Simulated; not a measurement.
Consider GaSb$_{3}$.

Input

```
crystal:
  lattice:
    - [0.0, 3.8037624973, 3.8037624973]
    - [3.8037624973, 0.0, 3.8037624973]
    - [3.8037624973, 3.8037624973, 0.0]
  atoms:
    - { symbol: Sb, position: [0.5, 0.5, 0.5] }
    - { symbol: Sb, position: [0.75, 0.75, 0.75] }
    - { symbol: Sb, position: [0.25, 0.25, 0.25] }
    - { symbol: Ga, position: [0.0, 0.0, 0.0] }
hamiltonian:
  xc: r2scan
  pseudopotentials: { kind: paw }
kpoints:
  mp_grid: { grid: [6, 6, 6] }
scf:
  occupations: { method: fermi_dirac, width: 0.05 }
output:
  forces: true
  stress: true
  eigenvalues: true
  write_density: true
  write_potential: true
  elf: true
  volumetric_format: npy
```

Launched as:

```sh
dft run input.yaml --threads 2 --pin off --max-ram 5632MiB --backend cpu --events-out ev --progress --plain --runs-dir out
```

Below, planes, directions and counts refer to the conventional cell (a = 7.61 Å, b = 7.61 Å, c = 7.61 Å, α = 90.00°, β = 90.00°, γ = 90.00°).

Space group Fm-3m; a cell that goes back to a database of computed crystals (as listed there, or changed since), not necessarily the ambient phase; computed pressure about −4 GPa in this cell.

These are results of an electronic-structure code, Kohn-Sham DFT of a periodic cell, r2SCAN, built-in PAW, not measurements.

Question: Predict the valence pseudo-density and electron localisation function between the atoms.

Answer: Ga–Sb (3.29 Å): ρ is about 0.14 e/Å³ halfway; the ELF is about 0.40 at the midpoint.

Question: Does the calculation make it a metal, or give it a gap?

Answer: It is metallic or semimetallic at this level of theory: no gap opens.

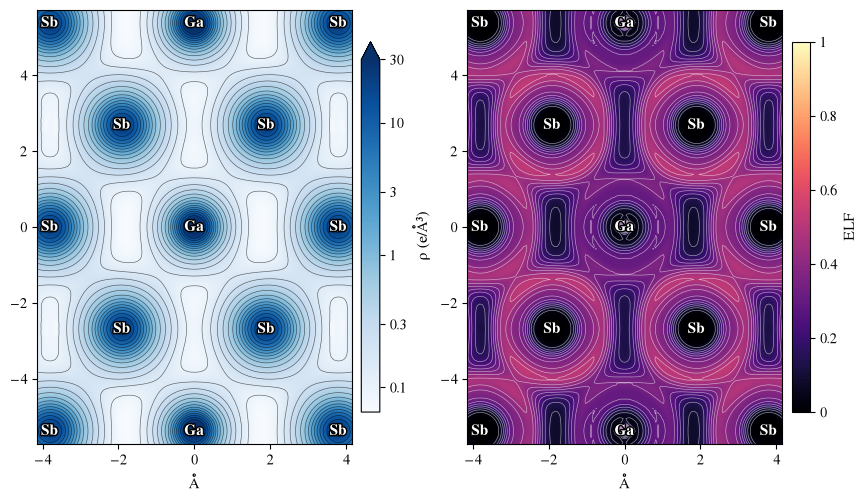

Computed valence pseudo-density and electron localisation function on the (101) plane of the conventional cell, in this order. 

Cost: the r2SCAN single point behind this (4 atoms in its input) took 5 s of wall time on 2 threads of Arm Neoverse V2, with a peak memory of 0.68 GiB. The host was shared, and the program was a development build.
